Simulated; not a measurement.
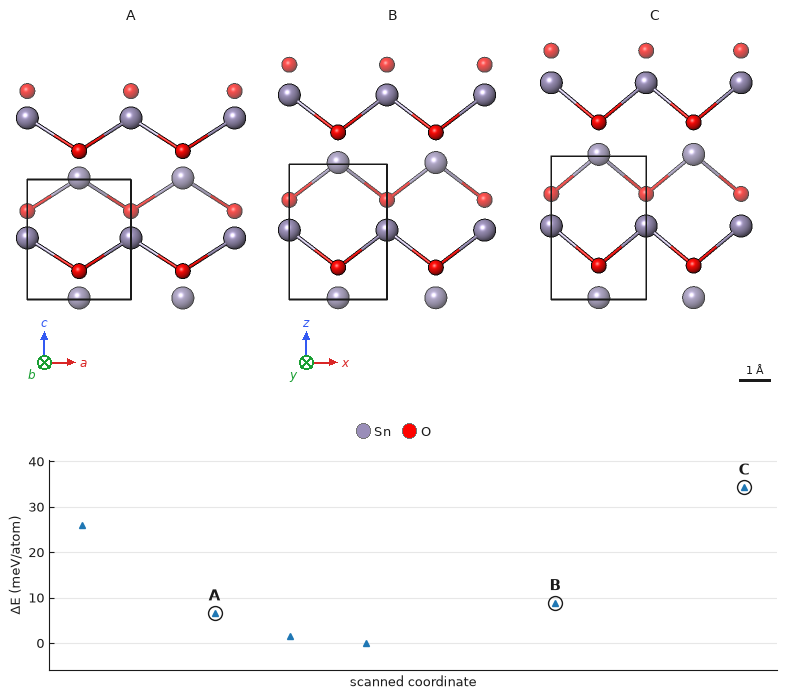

A scan of a crystal of SnO (Pmn2_1) along one coordinate. x, y and z are the Cartesian axes of the input. The picture is a ball-and-stick view of the cell of the calculation, repeated 2 × 1 × 2 with one cell outlined, seen along the b axis.

All numbers below come from DFT PBE+D3(BJ), scalar-relativistic, plane waves, PAW. Set-up: plane-wave cutoff 420 eV; k-point mesh 10 × 6 × 8; occupations gaussian; smearing width 0.05 eV; no spin polarisation. Energies (free energies at the smearing named) are counted from the cell as listed in its source, which wasn't relaxed.

What is being scanned?

Answer. The ratio of the cell's length along z to its lengths across, counted as 1 for the reference, is changed at fixed volume (a c/a path), with the atoms kept at their fractional coordinates. In the frames the relative ratio is 0.92 (A), 1.10 (B), 1.20 (C). Of the computed points the lowest is at the relative ratio 1.00, 0.0 meV/atom. The end points stand at 26.0 meV/atom (0.85) and 34.4 meV/atom (1.20). The unrelaxed reference is under a pressure of −1.3 GPa. The distortion keeps the space group Pmn2_1. At the relative ratio 1.20 the cell of the drawing goes a 3.355 → 3.157 Å, b 5.674 → 5.340 Å, c 4.222 → 4.768 Å.

Run times: 6 of the runs behind this (PBE+D3(BJ) single point; inputs of 4 atoms) took 14 to 15 s of wall time each (median 14 s), on one thread (processor not recorded). The program was a development build.
